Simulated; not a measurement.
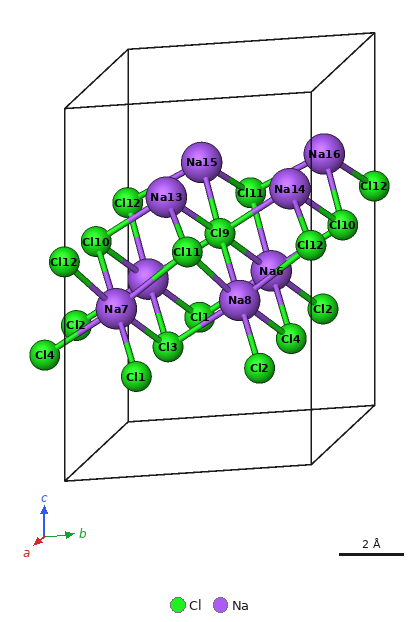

*The structure (ball-and-stick view of the cell of the calculation, with the vacuum cut short, seen slightly off an axis; bonded neighbours outside the cell are drawn too; atoms are numbered from 1 in the order of the input).*

Single-point calculation, with input and output: NaCl

System: NaCl (slab, 16 atoms in the cell).
Method: DFT PBE, scalar-relativistic, plane waves, PAW, no spin polarisation.

The structure derives from an entry of the Crystallography Open Database. It belongs to a series of runs on one base structure; here: the slab at its places in the relaxed adsorbed structure. Figures and captions count atoms from 1; the log counts them from 0 in places.

### Input file
```yaml
crystal:
  lattice:
    - [8.0547591285, 0.0, 0.0]
    - [-4.0273795643, 6.9756260266, 0.0]
    - [0.0, 0.0, 23.7167124665]
  atoms:
    - { symbol: Cl, position: [0.1666666667, 0.3333333333, 0.3373148792] }
    - { symbol: Cl, position: [0.1666666667, 0.8333333333, 0.3373148792] }
    - { symbol: Cl, position: [0.6666666667, 0.3333333333, 0.3373148792] }
    - { symbol: Cl, position: [0.6666666667, 0.8333333333, 0.3373148792] }
    - { symbol: Na, position: [0.3333333333, 0.1666666667, 0.4066402895] }
    - { symbol: Na, position: [0.3333333333, 0.6666666667, 0.4066402895] }
    - { symbol: Na, position: [0.8333333333, 0.1666666667, 0.4066402895] }
    - { symbol: Na, position: [0.8333333333, 0.6666666667, 0.4066402895] }
    - { symbol: Cl, position: [0.5026877424, 0.5020239478, 0.4752126981] }
    - { symbol: Cl, position: [0.5025362752, -0.0002276591, 0.4754266703] }
    - { symbol: Cl, position: [-0.0105030208, 0.4946317664, 0.4893857264] }
    - { symbol: Cl, position: [-0.0062733788, -0.0030326553, 0.4874512023] }
    - { symbol: Na, position: [0.6392790667, 0.3194249966, 0.5398851909] }
    - { symbol: Na, position: [0.6475323439, 0.8227788748, 0.5407917097] }
    - { symbol: Na, position: [0.1969168262, 0.349007451, 0.5508301404] }
    - { symbol: Na, position: [0.1962186864, 0.8463832114, 0.5510976188] }
basis:
  ecutwfc: 420
kpoints:
  mp_grid: { grid: [2, 2, 1] }
hamiltonian:
  xc: pbe
scf:
  occupations: { method: gaussian, width: 0.05 }
output:
  forces: true
  eigenvalues: true
  write_density: true
  volumetric_format: npy
efield:
  axis: 3
  dipole_correction: true
  ramp_width: 0.04
```

Machine: 4 threads of Arm Neoverse V1, 24 GiB of memory available, shared host.

Command:
```bash
dft run input.yaml --threads 4 --pin off --max-ram 10240MiB --backend cpu --events-out ev --progress --plain --runs-dir out
```

### Log
```
Engine: dft, aarch64-unknown-linux-gnu
Pseudopotentials: kind: paw
Pseudopotential: Cl, paw, valence charge 7, recommended cutoff 420 eV (normal), Cl.paw
Pseudopotential: Na, paw, valence charge 9, recommended cutoff 420 eV (normal), Na.paw
Functional definition: PBE
  parameter kappa = 0.804
  parameter beta = 0.06672455060314922
  exchange = pbe_x(kappa = kappa, mu = beta*pi^2/3)
  correlation = pbe_c(beta = beta)
Crystal: 16 atoms, lattice volume = 1332.571 Å³
Basis set: ecut = 420 eV, 26077 PW (Γ), exchange–correlation on 108×108×320 points (8 copies of the dense FFT grid, shifted against one another)
Bands: 80, of which v1, the nominal top of the filled ones, is band 64 counted from 1 (63 counted from 0)
Symmetry: 1 space group operations
Space group: P1 (ITA 1), of the structure as read, at distance tolerance 1.1e-4 Å
k-points: 4
Non-local potential: Cl, projectors of the file, l = 0: 2, l = 1: 2, l = 2: 2
Non-local potential: Na, projectors of the file, l = 0: 3, l = 1: 2, l = 2: 1
PAW form: soft (Blöchl's): semilocal exchange-correlation on the pseudo side does not see the compensation charge
PAW one-centre angular grid: Cl, 110 points (default); XC on 64 Gauss nodes
PAW one-centre angular grid: Na, 110 points (default); XC on 64 Gauss nodes
Initial density: superposition of atomic densities (neutral atoms: chi_scale 0, normalization atom), corrected by the library's trained network
Initial wavefunctions: pseudopotential atomic-orbital guess
Functional: x = pbe(κ = 0.804, μ = 0.2195149727645171), c = pbe(β = 0.06672455060314922)
SCF iter   1: F=—  HF=-20547.156556 eV  |F-HF|=—  |Δ(HF+E_count)|=         —  Δρ=5.86e-3  dr2=8.06e0  ethr=1.77e-3  p=1.531 e·Å  D=2.08e-1 V/Å  ΔV_dip=-4.93 eV  dr2_dipole=3.40e0  V_vac-E_F(+/−)=3.40/8.33 eV  ⟨swp⟩=10.0  Hψ=1536  notcnv=0  defer=16
efield: sawtooth ramp at fractional position 0.9242 (placed from the atoms, in the widest stretch of the axis that holds none; the zero of the levels goes with the place), width 0.0400; the density the first Hamiltonian is built on has a dipole p = 1.531 e·Å; the dipole correction subtracts the counter field D = 2.08e-1 V/Å, which shifts the + side's vacuum level by -4.93 eV against the − side's; the planar-averaged density in the ramp window peaks in size at 2.5e-6 e/Å³
preconditioner: auto → LDOS  [insulator: Δε(μ)=0.104 eV  Ē_g=7.556 eV  σ=0.050 eV  W_gap=0.85  n_scr=150 (ndim 8)  ℏωp=7.6 eV  f_vac=0.633  D(μ)=5.33/eV (n_scr^D=6)  ε∞_Penn≈2.0  β→1.0]
SCF iter   2: F=—  HF=-20546.742445 eV  |F-HF|=—  |Δ(HF+E_count)|=   4.14e-1  Δρ=2.39e-3  dr2=6.50e-1  ethr=1.77e-3  p=1.823 e·Å  D=2.47e-1 V/Å  ΔV_dip=-5.87 eV  dr2_dipole=2.15e-1  V_vac-E_F(+/−)=2.67/8.54 eV  ⟨swp⟩=2.0  Hψ=382  notcnv=0  defer=43
SCF iter   3: F=—  HF=-20546.738020 eV  |F-HF|=—  |Δ(HF+E_count)|=   4.42e-3  Δρ=7.55e-4  dr2=9.87e-2  ethr=5.08e-4  p=1.773 e·Å  D=2.41e-1 V/Å  ΔV_dip=-5.71 eV  dr2_dipole=4.53e-2  V_vac-E_F(+/−)=2.80/8.51 eV  ⟨swp⟩=2.0  Hψ=386  notcnv=0  defer=43
SCF iter   4: F=—  HF=-20546.732007 eV  |F-HF|=—  |Δ(HF+E_count)|=   6.01e-3  Δρ=4.19e-4  dr2=3.17e-2  ethr=7.71e-5  p=1.814 e·Å  D=2.46e-1 V/Å  ΔV_dip=-5.84 eV  dr2_dipole=1.50e-2  V_vac-E_F(+/−)=2.68/8.53 eV  ⟨swp⟩=2.0  Hψ=386  notcnv=0  defer=43
SCF iter   5: F=—  HF=-20546.729657 eV  |F-HF|=—  |Δ(HF+E_count)|=   2.35e-3  Δρ=1.77e-4  dr2=1.24e-3  ethr=2.48e-5  p=1.867 e·Å  D=2.53e-1 V/Å  ΔV_dip=-6.01 eV  dr2_dipole=1.80e-4  V_vac-E_F(+/−)=2.54/8.55 eV  ⟨swp⟩=2.0  Hψ=327  notcnv=0  defer=43
SCF iter   6: F=—  HF=-20546.729521 eV  |F-HF|=—  |Δ(HF+E_count)|=   1.36e-4  Δρ=7.18e-5  dr2=5.09e-4  ethr=9.71e-7  p=1.868 e·Å  D=2.54e-1 V/Å  ΔV_dip=-6.02 eV  dr2_dipole=1.35e-4  V_vac-E_F(+/−)=2.53/8.54 eV  ⟨swp⟩=2.2  Hψ=409  notcnv=0  defer=41
SCF iter   7: F=—  HF=-20546.729536 eV  |F-HF|=—  |Δ(HF+E_count)|=   1.43e-5  Δρ=3.22e-5  dr2=5.54e-5  ethr=3.97e-7  p=1.868 e·Å  D=2.54e-1 V/Å  ΔV_dip=-6.02 eV  dr2_dipole=1.02e-5  V_vac-E_F(+/−)=2.53/8.54 eV  ⟨swp⟩=2.0  Hψ=343  notcnv=0  defer=41
SCF iter   8: F=—  HF=-20546.729925 eV  |F-HF|=—  |Δ(HF+E_count)|=   3.89e-4  Δρ=1.72e-5  dr2=4.62e-5  ethr=4.33e-8  p=1.870 e·Å  D=2.54e-1 V/Å  ΔV_dip=-6.02 eV  dr2_dipole=1.36e-5  V_vac-E_F(+/−)=2.52/8.54 eV  ⟨swp⟩=2.0  Hψ=415  notcnv=0  defer=41
SCF iter   9: F=—  HF=-20546.729926 eV  |F-HF|=—  |Δ(HF+E_count)|=   1.84e-6  Δρ=9.24e-6  dr2=1.35e-5  ethr=3.61e-8  p=1.870 e·Å  D=2.54e-1 V/Å  ΔV_dip=-6.02 eV  dr2_dipole=3.82e-6  V_vac-E_F(+/−)=2.52/8.54 eV  ⟨swp⟩=1.5  Hψ=285  notcnv=0  defer=41
SCF iter  10: F=—  HF=-20546.729927 eV  |F-HF|=—  |Δ(HF+E_count)|=   1.07e-6  Δρ=4.53e-6  dr2=3.78e-6  ethr=1.05e-8  p=1.870 e·Å  D=2.54e-1 V/Å  ΔV_dip=-6.02 eV  dr2_dipole=1.67e-6  V_vac-E_F(+/−)=2.52/8.54 eV  ⟨swp⟩=2.0  Hψ=351  notcnv=0  defer=41
SCF iter  11: F=—  HF=-20546.729927 eV  |F-HF|=—  |Δ(HF+E_count)|=   7.41e-9  Δρ=2.37e-6  dr2=5.77e-7  ethr=2.95e-9  p=1.871 e·Å  D=2.54e-1 V/Å  ΔV_dip=-6.02 eV  dr2_dipole=2.15e-7  V_vac-E_F(+/−)=2.52/8.54 eV  ⟨swp⟩=1.8  Hψ=282  notcnv=0  defer=41
SCF iter  12: F=—  HF=-20546.729928 eV  |F-HF|=—  |Δ(HF+E_count)|=   1.24e-7  Δρ=1.95e-6  dr2=7.06e-7  ethr=4.51e-10  p=1.871 e·Å  D=2.54e-1 V/Å  ΔV_dip=-6.02 eV  dr2_dipole=2.89e-7  V_vac-E_F(+/−)=2.52/8.54 eV  ⟨swp⟩=2.0  Hψ=387  notcnv=0  defer=41
SCF iter  13: F=-20546.729928 eV  HF=-20546.729928 eV  |F-HF|=5.76e-8  |Δ(HF+E_count)|=   2.44e-9  Δρ=5.51e-7  dr2=5.05e-8  ethr=7.81e-11  p=1.871 e·Å  D=2.54e-1 V/Å  ΔV_dip=-6.02 eV  dr2_dipole=1.86e-8  V_vac-E_F(+/−)=2.52/8.54 eV  ⟨swp⟩=17.5  Hψ=1605  notcnv=0
SCF 1 converged in 13 iterations: F = -20546.729928 eV  dr2 = 5.05e-8
  greatest PAW one-centre occupation: 0.999 electrons in one spin orbital (limit 2), on the Na atom at site 12 (counted from 0), in its partial waves of l = 0
```

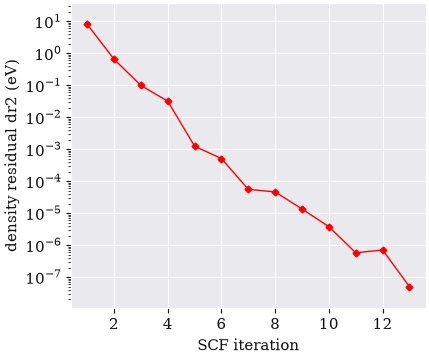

*Convergence of the self-consistent field: density residual dr2 against the SCF iteration.*

The residual falls almost steadily, with no more than small rises.

```
SCF converged after 13 iterations
Free energy (F): -20546.729928 eV
Harris-Foulkes:  -20546.729928 eV  (|F-HF|=5.76e-8)
Internal energy: -20546.715888 eV  (E = F + TS)
E sigma→0 (E₀):  -20546.722908 eV
Entropy (-TS):   -0.014040 eV (-0.877 meV/atom)
Fermi energy:    -3.048064 eV
Dipole field:    D = 0.254102 V/Å  (p = 1.871267 e·Å, saw-weighted, corrected)
Work function:   Φ+ = 2.5168 eV   Φ− = 8.5432 eV
Levels:          The Fermi level and band energies are counted from a zero that moves with the ramp; work functions are not
--- Per-component energies (eV) ---
  E_band       = -2701.947331
  E_kinetic    = 2249.591150
  E_local      = -67304.638594  (includes V_loc(G=0)·N_el)
  E_nonlocal   = 1148.043557
  E_hartree    = 31436.799504
  E_xc         = -1166.689478
  E_vxc        = -1373.575103  (∫ρ·V_xc dr)
  E_paw        = -7379.014990  (= ΣΔE_a)
  E_vpaw       = -293.252483  (= ΣTr[D̂ρ^β])
  E_aug_tail   = 0.000494  (compensation charges beyond the density's cutoff)
  E_efield     = 0.237746  (sawtooth field / dipole correction)
  E_vefield    = -1.701523  (∫n·V_field dr)
  E_ewald      = 20468.954724
  E_smearing   = -0.014040  (= −TS)
  E_closure    = 0.000000  (closes the sum)
  Σ components = -20546.729928   (vs F -20546.729928, Δ=0.00e0)
--- Forces (eV/Å), atoms counted from 1 ---
  atom   1  Cl    -0.02228083    -0.00768274     0.84309487
  atom   2  Cl    -0.01762858    -0.01519309     0.84336352
  atom   3  Cl     0.01938378     0.01031020     0.81331702
  atom   4  Cl     0.01726257     0.01010917     0.80273432
  atom   5  Na    -0.07773418    -0.04949775    -1.16467643
  atom   6  Na    -0.08132830    -0.04706514    -1.16661787
  atom   7  Na     0.08023172     0.04546827    -1.08604076
  atom   8  Na     0.08267607     0.04803566    -1.08834299
  atom   9  Cl    -0.10932644    -0.05444211     0.85547137
  atom  10  Cl    -0.10299521    -0.06625172     0.85799627
  atom  11  Cl     0.16829170     0.09688806     0.77906202
  atom  12  Cl     0.15484576     0.08315736     0.82186392
  atom  13  Na     0.12744042     0.07135720    -0.42743988
  atom  14  Na     0.09509329     0.06230629    -0.46895347
  atom  15  Na    -0.16656754    -0.10066344    -0.60448150
  atom  16  Na    -0.16735700    -0.08683168    -0.61045916
  max |Σ_I F_I| component: 1.09e-4 eV/Å
--- Band table (eV) ---
  k-point 0: bands = ["-56.5958", "-56.5860", "-56.4051", "-56.3647", "-53.5354", "-53.5301", "-53.5127", "-53.5123", "-28.5172", "-28.5160", "-28.5067", "-28.5036", "-28.5006", "-28.4907", "-28.3312", "-28.3218", "-28.3165", "-28.2924", "-28.2788", "-28.2780", "-25.4562", "-25.4555", "-25.4529", "-25.4491", "-25.4470", "-25.4413", "-25.4329", "-25.4280", "-25.4276", "-25.4263", "-25.4246", "-25.4236", "-18.8403", "-18.7112", "-18.6053", "-18.5506", "-15.4175", "-15.2600", "-15.2591", "-15.2586", "-7.9390", "-7.8497", "-7.7618", "-7.5204", "-7.1758", "-7.0599", "-6.9734", "-6.8106", "-6.7785", "-6.7646", "-6.5052", "-6.4303", "-4.2023", "-4.1932", "-4.1860", "-3.9734", "-3.5533", "-3.5252", "-3.5248", "-3.5078", "-3.2399", "-3.2397", "-3.2384", "-2.9838", "-2.9826", "-1.3803", "-1.1159", "-1.0523", "-0.9442", "-0.6443", "-0.6332", "-0.3580", "-0.0307", "1.0074", "1.3517", "1.5658", "1.6257", "1.9110", "1.9388", "1.9532"]
  k-point 1: bands = ["-56.5958", "-56.5860", "-56.4051", "-56.3647", "-53.5354", "-53.5301", "-53.5127", "-53.5123", "-28.5164", "-28.5149", "-28.5067", "-28.5055", "-28.5004", "-28.4907", "-28.3312", "-28.3211", "-28.3165", "-28.2924", "-28.2796", "-28.2781", "-25.4538", "-25.4525", "-25.4511", "-25.4492", "-25.4467", "-25.4454", "-25.4295", "-25.4293", "-25.4286", "-25.4277", "-25.4260", "-25.4254", "-18.7721", "-18.7662", "-18.5991", "-18.5738", "-15.3400", "-15.3395", "-15.2597", "-15.2592", "-7.6351", "-7.6212", "-7.3646", "-7.3595", "-7.2815", "-7.2701", "-7.0516", "-7.0368", "-7.0252", "-7.0069", "-6.6427", "-6.6195", "-3.9847", "-3.9831", "-3.7279", "-3.7257", "-3.5990", "-3.5982", "-3.5203", "-3.5184", "-3.5110", "-3.5108", "-3.1149", "-3.1145", "-2.9841", "-2.9732", "-1.4507", "-1.4251", "-0.2883", "-0.2812", "0.7355", "0.7424", "1.0130", "1.0221", "1.3159", "1.3235", "1.3840", "1.3903", "1.8322", "1.8431"]
  k-point 2: bands = ["-56.5958", "-56.5860", "-56.4051", "-56.3647", "-53.5354", "-53.5301", "-53.5127", "-53.5123", "-28.5170", "-28.5160", "-28.5066", "-28.5035", "-28.5005", "-28.4906", "-28.3312", "-28.3219", "-28.3166", "-28.2924", "-28.2789", "-28.2782", "-25.4548", "-25.4540", "-25.4517", "-25.4482", "-25.4454", "-25.4410", "-25.4347", "-25.4303", "-25.4292", "-25.4273", "-25.4247", "-25.4238", "-18.8042", "-18.7115", "-18.6432", "-18.5522", "-15.3402", "-15.3393", "-15.2601", "-15.2588", "-7.7406", "-7.5043", "-7.4718", "-7.3055", "-7.1903", "-7.1769", "-7.1397", "-7.0985", "-7.0524", "-6.9751", "-6.7558", "-6.4939", "-3.9919", "-3.9772", "-3.7372", "-3.7210", "-3.6015", "-3.5955", "-3.5243", "-3.5178", "-3.5130", "-3.5041", "-3.2243", "-3.1159", "-3.1153", "-2.5400", "-1.6597", "-1.5285", "-0.4103", "-0.1210", "0.7795", "0.8352", "1.0095", "1.0308", "1.2447", "1.2599", "1.3593", "1.6193", "1.6998", "1.9310"]
  k-point 3: bands = ["-56.5958", "-56.5860", "-56.4051", "-56.3647", "-53.5354", "-53.5301", "-53.5127", "-53.5123", "-28.5163", "-28.5149", "-28.5067", "-28.5054", "-28.5004", "-28.4907", "-28.3312", "-28.3211", "-28.3165", "-28.2924", "-28.2796", "-28.2781", "-25.4538", "-25.4525", "-25.4511", "-25.4492", "-25.4466", "-25.4454", "-25.4297", "-25.4291", "-25.4281", "-25.4281", "-25.4258", "-25.4256", "-18.7707", "-18.7677", "-18.5988", "-18.5740", "-15.3400", "-15.3396", "-15.2597", "-15.2593", "-7.6341", "-7.6247", "-7.3674", "-7.3563", "-7.2828", "-7.2669", "-7.0500", "-7.0374", "-7.0260", "-7.0038", "-6.6407", "-6.6248", "-3.9849", "-3.9831", "-3.7280", "-3.7256", "-3.5990", "-3.5981", "-3.5204", "-3.5183", "-3.5110", "-3.5106", "-3.1148", "-3.1145", "-2.9876", "-2.9695", "-1.4510", "-1.4249", "-0.2893", "-0.2801", "0.7356", "0.7426", "1.0166", "1.0176", "1.3149", "1.3249", "1.3823", "1.3920", "1.8313", "1.8438"]
```

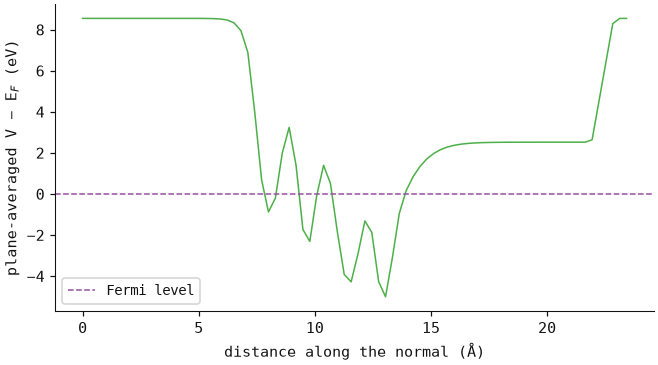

*Plane average of the electrostatic potential energy of an electron across the cell, from the Fermi level.*

The vacuum level lies 2.52 eV above the Fermi level on the upper side and 8.54 eV on the lower.

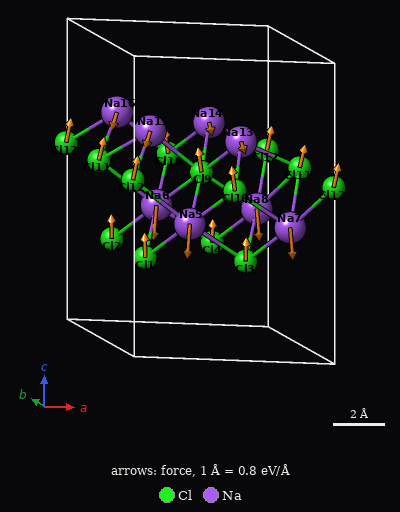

*Forces on the atoms as orange arrows (ball-and-stick view of the cell of the calculation, with the vacuum cut short, seen slightly off an axis; atoms are numbered from 1 in the order of the input).*

The largest act on Na5, Na6 (1.17 eV/Å); Na7, Na8 (1.09 eV/Å); Cl10 (0.87 eV/Å); Cl9 (0.86 eV/Å), among others. The geometry is not a stationary point of this energy.

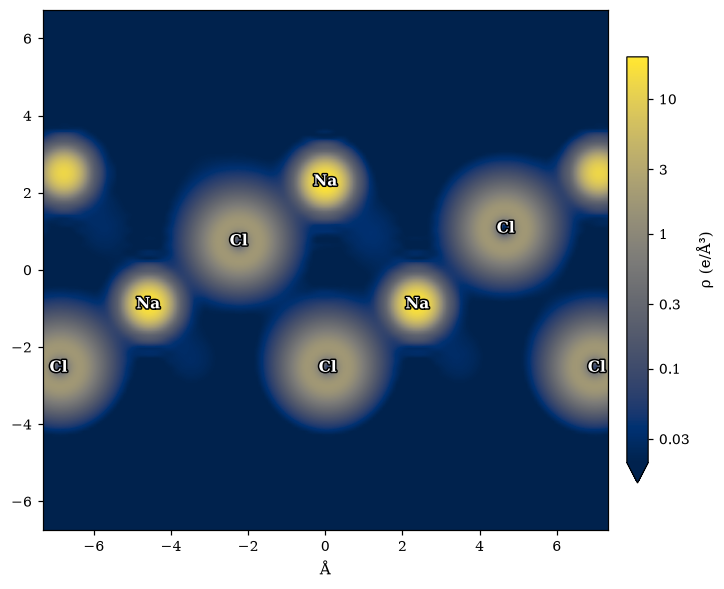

*Valence charge density (pseudo) on the (110) plane of the calculation cell, a cut from vacuum to vacuum.*

The plane passes through Cl and Na nuclei. Na–Cl (2.73 Å): ρ is about 0.17 e/Å³ halfway. Na–Cl (2.85 Å): ρ at the midpoint is about 0.14 e/Å³. Na–Cl (3.02 Å): the density is about 0.09 e/Å³ at the midpoint, with its minimum of 0.05 e/Å³ about 1.2 Å from Na. The density dies away to nearly zero in the vacuum. The plotted fields are those of the smooth pseudo-waves, so they aren't physical inside the PAW spheres.

### Key numbers

- outcome: converged
- electrons treated: 128
- free energy: −20546.7299 eV
- work function, top face: 2.52 eV
- work function, bottom face: 8.54 eV
- Fermi energy: −3.048 eV
- gap on the k-point mesh: none (metallic)
- work function (upper face): 2.52 eV
- largest force (length of the vector): 1.170 eV/Å
- wall time: 7.8 s (CPU time 29 s)
- peak memory: 2.2 GiB
